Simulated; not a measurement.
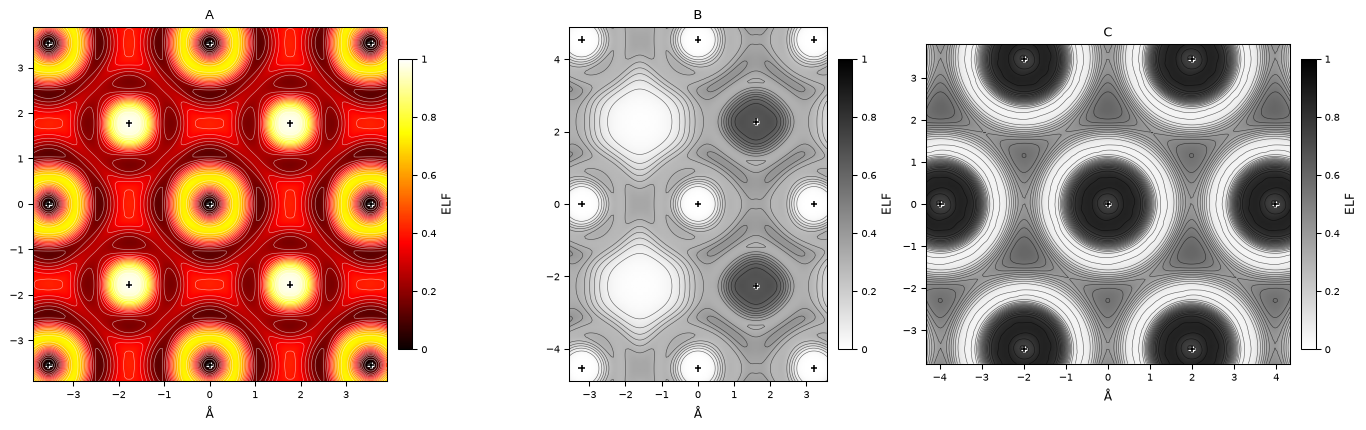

The ELF of 3 systems, each on a plane through atoms (crosses mark nuclei in the plane).

Level of theory: DFT r2SCAN, scalar-relativistic, plane waves, PAW.

System 1: Sn$_{2}$Pt, the (101) plane of the conventional cell. Space group Fm-3m; computed pressure about 3 GPa in this cell.

```cif
data_structure
_symmetry_space_group_name_H-M 'P 1'
_symmetry_Int_Tables_number 1
_cell_length_a 6.4250
_cell_length_b 6.4250
_cell_length_c 6.4250
_cell_angle_alpha 90.000
_cell_angle_beta 90.000
_cell_angle_gamma 90.000
_cell_volume 265.23
loop_
_atom_site_label
_atom_site_type_symbol
_atom_site_fract_x
_atom_site_fract_y
_atom_site_fract_z
_atom_site_occupancy
Sn1 Sn 0.25000 0.25000 0.25000 1
Sn2 Sn 0.75000 0.75000 0.25000 1
Sn3 Sn 0.75000 0.25000 0.75000 1
Sn4 Sn 0.25000 0.75000 0.75000 1
Sn5 Sn 0.75000 0.25000 0.25000 1
Sn6 Sn 0.25000 0.75000 0.25000 1
Sn7 Sn 0.25000 0.25000 0.75000 1
Sn8 Sn 0.75000 0.75000 0.75000 1
Pt1 Pt 0.00000 0.00000 0.00000 1
Pt2 Pt 0.50000 0.50000 0.00000 1
Pt3 Pt 0.50000 0.00000 0.50000 1
Pt4 Pt 0.00000 0.50000 0.50000 1
```

System 2: TaCo$_{3}$, the (001) plane of the conventional cell. Space group Pm-3m; changed on purpose from its base cell (volume × 0.94); computed pressure about 18 GPa in this cell; spin-polarised.

```
Ta Co
1.0
     3.54494    0.00000    0.00000
     0.00000    3.54494    0.00000
     0.00000    0.00000    3.54494
Ta Co
1 3
Direct
  0.00000 0.00000 0.00000
  0.00000 0.50000 0.50000
  0.50000 0.00000 0.50000
  0.50000 0.50000 0.00000
```

System 3: Ca, the (001) plane of the conventional cell. Space group P6₃/mmc.

### Match each panel to its system.

Panel A is system 2, TaCo$_{3}$: the plane holds Ta and Co. Ta–Co (2.51 Å): the ELF is about 0.25 at the midpoint: no localised pair shows between them. Panel B is system 1, Sn$_{2}$Pt: the plane holds Sn and Pt. Sn–Pt (2.78 Å): the ELF is about 0.40 at the midpoint. Panel C is system 3, Ca: the plane holds Ca. Ca–Ca (3.98 Å): the ELF is about 0.40 at the midpoint (no localised pair shows between them).

Run times: 3 timed runs behind this (r2SCAN single point; inputs of 2 to 4 atoms) needed 18 to 94 s of wall time each, on one thread of Arm Neoverse V1 or virtual AMD Turin (Zen 5). Launch command: `dft run input.yaml --threads 1 --pin off --max-ram 2560MiB --backend cpu --events-out ev --progress --plain --runs-dir out`. The hosts were shared with other jobs. The program was a development build.
